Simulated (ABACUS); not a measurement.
**Electronic-structure run, with input and output: Pt (part 1 of 2)**

- system: Pt (Fm-3m, 1 atom in the cell)
- method: Kohn-Sham DFT of a periodic cell, OLYP, GBRV ultrasoft 1.5 PBE, no spin polarisation (ABACUS 3.10.1)

The structure derives from an entry of the Crystallography Open Database.

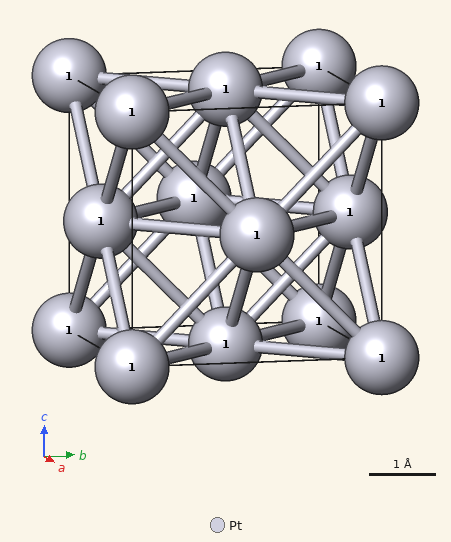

Fig. 1: The input geometry (ball-and-stick view of the cell 4 times as large as that of the calculation, set on its symmetry axes, seen slightly off an axis; atoms are numbered from 1 in the order of the input). Near neighbours in the crystal (not all of them lie inside the picture): Pt has 12 Pt at 2.77 Å.

### Key numbers

| quantity | value |
| --- | --- |
| outcome | converged |
| space group (tolerance 0.01 Å) | Fm-3m (225) |
| electrons treated | 16 |
| free energy | −2879.0732 eV |
| Fermi energy of the self-consistent step | 22.403 eV |
| gap on the k-point mesh | none (metallic) |
| pressure | 3.36 GPa |
| largest force (length of the vector) | under 0.001 eV/Å |
| hardware | 4 threads of AMD EPYC (Zen 3), 16 GiB of memory available, shared host |

### Remarks

Spin–orbit coupling is left out, which matters for Pt.

### The input
```
INPUT_PARAMETERS
suffix              Pt
calculation         scf
basis_type          pw
pseudo_dir          ./
latname             fcc
symmetry            1
dft_functional      GGA_X_OPTX+GGA_C_LYP
ecutwfc             40
pseudo_rcut         10
nspin               1
nbands              18
ks_solver           dav
smearing_method     fd
smearing_sigma      0.00367493
scf_thr             1e-08
scf_nmax            100
mixing_type         broyden
mixing_beta         0.7
cal_force           1
cal_stress          1
ecutrho             320
out_chg             1
kpar                4
```

### File STRU
```
ATOMIC_SPECIES
Pt 195.0840 pt_pbe_v1.4.uspp.F.UPF

LATTICE_CONSTANT
7.4111279156

ATOMIC_POSITIONS
Direct

Pt
0.0
1
0.0000000000 0.0000000000 0.0000000000 1 1 1
```

### File KPT
```
K_POINTS
0
Gamma
10 10 10 0 0 0
```

Run as:
```bash
OMP_NUM_THREADS=1 mpirun -np 4 abacus > log
```

### Log
```
ABACUS v3.10.1

               Atomic-orbital Based Ab-initio Computation at UStc

 ------------------------------------------------------------------------------------

 READING GENERAL INFORMATION
                           global_out_dir = OUT.Pt/
                           global_in_card = INPUT
                               pseudo_dir = ./
                              orbital_dir =
                                    DSIZE = 4
                                    GSIZE = 1

 READING UNITCELL INFORMATION
                                    ntype = 1
                  lattice constant (Bohr) = 7.41113
              lattice constant (Angstrom) = 3.9218

 READING ATOM TYPE 1
                               atom label = Pt
                      L=0, number of zeta = 1
                      L=1, number of zeta = 1
                      L=2, number of zeta = 1
             number of atom for this type = 1

                        TOTAL ATOM NUMBER = 1
DIRECT COORDINATES
    atom                   x                   y                   z     mag                  vx                  vy                  vz
taud_Pt1            0.0000000000        0.0000000000        0.0000000000  0.0000        0.0000000000        0.0000000000        0.0000000000

                          Volume (Bohr^3) = 101.764
                             Volume (A^3) = 15.0798

 Lattice vectors: (Cartesian coordinate: in unit of a_0)
                 -0.5                  +0                +0.5
                   +0                +0.5                +0.5
                 -0.5                +0.5                  +0
 Reciprocal vectors: (Cartesian coordinate: in unit of 2 pi/a_0)
                   -1                  -1                  +1
                   +1                  +1                  +1
                   -1                  +1                  -1
 The esolver type has been set to : ksdft_pw

                PAO radial cut off (Bohr) = 10

 Read in pseudopotential file is pt_pbe_v1.4.uspp.F.UPF
                     pseudopotential type = US
          exchange-correlation functional = PBE
                 nonlocal core correction = 1
                        valence electrons = 16
                                     lmax = 2
                           number of zeta = 4
                     number of projectors = 6
                           L of projector = 0
                           L of projector = 0
                           L of projector = 1
                           L of projector = 1
                           L of projector = 2
                           L of projector = 2
 XC functional updated to : GGA_X_OPTX+GGA_C_LYP
          exchange-correlation functional = GGA_X_OPTX+GGA_C_LYP
     initial pseudo atomic orbital number = 12

 SETUP THE ELECTRONS NUMBER
            electron number of element Pt = 16
      total electron number of element Pt = 16
            AUTOSET number of electrons:  = 16
                           occupied bands = 8
                                   NBANDS = 18
                                   NLOCAL = 9

%%%%%%%%%%%%%%%%%%%%%%%%%%%%%%%%%%%%%%%%%%%%%%%%%%%%%%%%%%%%%%%%%%%%%%%%%%%%%%%%%%%%%%%%%%%%%%%%%%%%%%%%%%
 Warning: the number of valence electrons in pseudopotential > 10 for Pt: [Xe] 4f14 5d9 6s1
 Pseudopotentials with additional electrons can yield (more) accurate outcomes, but may be less efficient.
 If you're confident that your chosen pseudopotential is appropriate, you can safely ignore this warning.
%%%%%%%%%%%%%%%%%%%%%%%%%%%%%%%%%%%%%%%%%%%%%%%%%%%%%%%%%%%%%%%%%%%%%%%%%%%%%%%%%%%%%%%%%%%%%%%%%%%%%%%%%%

 SETUP THE PLANE WAVE BASIS
 energy cutoff for charge/potential (unit:Ry) = 160
            fft grid for charge/potential = [ 24, 24, 24 ]
                        fft grid division = [ 1, 1, 1 ]
        big fft grid for charge/potential = [ 30, 30, 30 ]
                                     nbxx = 27000
                                     nrxx = 13824

 SETUP PLANE WAVES FOR CHARGE/POTENTIAL
                    number of plane waves = 3479
                         number of sticks = 301

 PARALLEL PW FOR CHARGE/POTENTIAL
     PROC   COLUMNS(POT)             PW
        1            301           3479
 --------------- sum -------------------
        1            301           3479
                            number of |g| = 76
                                  max |g| = 219
                                  min |g| = 0

 energy cutoff for dense charge/potential (unit:Ry) = 320
      fft grid for dense charge/potential = [ 30, 30, 30 ]
                                     nrxx = 27000

 SETUP PLANE WAVES FOR dense CHARGE/POTENTIAL
                    number of plane waves = 9841
                         number of sticks = 595

 PARALLEL PW FOR dense CHARGE/POTENTIAL
     PROC   COLUMNS(POT)             PW
        1            595           9841
 --------------- sum -------------------
        1            595           9841
                            number of |g| = 151
                                  max |g| = 443
                                  min |g| = 0

----------- Double Check Mixing Parameters Begin ------------
mixing_type: broyden
mixing_beta: 0.7
mixing_gg0: 1
mixing_gg0_min: 0.1
mixing_ndim: 8
----------- Double Check Mixing Parameters End ------------

 LATTICE VECTORS: (CARTESIAN COORDINATE: IN UNIT OF A0)
                 -0.5                  +0                +0.5
                   +0                +0.5                +0.5
                 -0.5                +0.5                  +0
                       right hand lattice = 1
                                   NORM_A = 0.707107
                                   NORM_B = 0.707107
                                   NORM_C = 0.707107
                           ALPHA (DEGREE) = 60
                           BETA  (DEGREE) = 60
                           GAMMA (DEGREE) = 60

 The lattice vectors have been changed (STRU_SIMPLE.cif)

(for optimal symmetric configuration:)
                             BRAVAIS TYPE = 3
                     BRAVAIS LATTICE NAME = 03. Cubic F (face-centered)
                                    ibrav = 3
                                    IBRAV = 3
                                  BRAVAIS = FACE CENTERED CUBIC
                       LATTICE CONSTANT A = 1
Original cell was already a primitive cell.
                        ROTATION MATRICES = 48
              PURE POINT GROUP OPERATIONS = 48
                   SPACE GROUP OPERATIONS = 48
                              POINT GROUP = O_h
               POINT GROUP IN SPACE GROUP = O_h

 SETUP K-POINTS
                                    nspin = 1
                   Input type of k points = Monkhorst-Pack(Gamma)
                                   nkstot = 1000
                       right hand lattice = 1
(for reciprocal lattice: )
                             BRAVAIS TYPE = 2
                     BRAVAIS LATTICE NAME = 02. Cubic I (body-centered)
                                    ibrav = 2
                       right hand lattice = 1
(for k-lattice: )
                             BRAVAIS TYPE = 2
                     BRAVAIS LATTICE NAME = 02. Cubic I (body-centered)
                                    ibrav = 2
                       right hand lattice = 1
                        ROTATION MATRICES = 48
                               nkstot_ibz = 47
K-POINTS REDUCTION ACCORDING TO SYMMETRY
     IBZ    DIRECT_X    DIRECT_Y    DIRECT_Z  WEIGHT  ibz2bz
       1  0.00000000  0.00000000  0.00000000  0.0010       0
       2  0.10000000  0.10000000  0.10000000  0.0080       1
       3  0.20000000  0.20000000  0.20000000  0.0080       2
       4  0.30000000  0.30000000  0.30000000  0.0080       3
       5  0.40000000  0.40000000  0.40000000  0.0080       4
       6  0.50000000  0.50000000  0.50000000  0.0040       5
       7  0.10000000  0.10000000  0.00000000  0.0060      11
       8  0.20000000  0.20000000  0.10000000  0.0240      12
       9  0.30000000  0.30000000  0.20000000  0.0240      13
      10  0.40000000  0.40000000  0.30000000  0.0240      14
      11  0.50000000  0.50000000  0.40000000  0.0240      15
      12  0.50000000  0.40000000  0.40000000  0.0240      16
      13  0.40000000  0.30000000  0.30000000  0.0240      17
      14  0.30000000  0.20000000  0.20000000  0.0240      18
      15  0.10000000  0.10000000  0.20000000  0.0120      19
      16  0.20000000  0.20000000  0.00000000  0.0060      22
      17  0.30000000  0.30000000  0.10000000  0.0240      23
      18  0.40000000  0.40000000  0.20000000  0.0240      24
      19  0.50000000  0.50000000  0.30000000  0.0240      25
      20 -0.40000000  0.40000000  0.40000000  0.0240      26
      21  0.50000000  0.30000000  0.30000000  0.0240      27
      22  0.40000000  0.20000000  0.20000000  0.0120      28
      23  0.30000000  0.30000000  0.00000000  0.0060      33
      24  0.40000000  0.40000000  0.10000000  0.0240      34
      25  0.50000000  0.50000000  0.20000000  0.0240      35
      26 -0.30000000  0.40000000  0.40000000  0.0240      36
      27 -0.40000000  0.30000000  0.30000000  0.0120      37
      28  0.40000000  0.40000000  0.00000000  0.0060      44
      29  0.50000000  0.50000000  0.10000000  0.0240      45
      30 -0.20000000  0.40000000  0.40000000  0.0120      46
[... 17 further k points ...]

                               nkstot now = 47
[... K-POINTS DIRECT COORDINATES: 47 rows ...]

           k-point number in this process = 12
       minimum distributed K point number = 11
[... stars of the k points ...]

[... K-POINTS CARTESIAN COORDINATES: 12 rows ...]

[... K-POINTS DIRECT COORDINATES: 12 rows ...]

 SETUP PLANE WAVES FOR WAVE FUNCTIONS
     energy cutoff for wavefunc (unit:Ry) = 40
              fft grid for wave functions = [ 24, 24, 24 ]
                    number of plane waves = 609
                         number of sticks = 91

 PARALLEL PW FOR WAVE FUNCTIONS
     PROC   COLUMNS(POT)             PW
        1             91            609
 --------------- sum -------------------
        1             91            609

 SETUP NONLOCAL PSEUDOPOTENTIALS IN PLANE WAVE BASIS
 Pt non-local projectors:
 projector 1 L=0
 projector 2 L=0
 projector 3 L=1
 projector 4 L=1
 projector 5 L=2
 projector 6 L=2
      TOTAL NUMBER OF NONLOCAL PROJECTORS = 18

 Init Non-Local PseudoPotential table :
 Init Non-Local-Pseudopotential done.

                                     npwx = 439

 Make real space PAO into reciprocal space.
       max mesh points in Pseudopotential = 821
     dq(describe PAO in reciprocal space) = 0.01
                                    max q = 763

 number of pseudo atomic orbitals for Pt is 4
WARNING: norm of atomic wavefunction # 3 of atomic type Pt is 0.999984, renormalized
WARNING: norm of atomic wavefunction # 4 of atomic type Pt is 0.997102, renormalized

 -------------------------------------------
 SELF-CONSISTENT
 -------------------------------------------
                                 init_chg = atomic

 PW ALGORITHM --------------- ION=   1  ELEC=   1--------------------------------

 Density error is 0.586987139485
                          Error Threshold = 0.01
----------------------------------------------------------
     Energy           Rydberg                 eV
----------------------------------------------------------
 E_KohnSham     -211.4431539499      -2876.8316968092
 E_Harris       -217.6590823981      -2961.4037420656
 E_Fermi        1.8579032622         25.2780706987
```
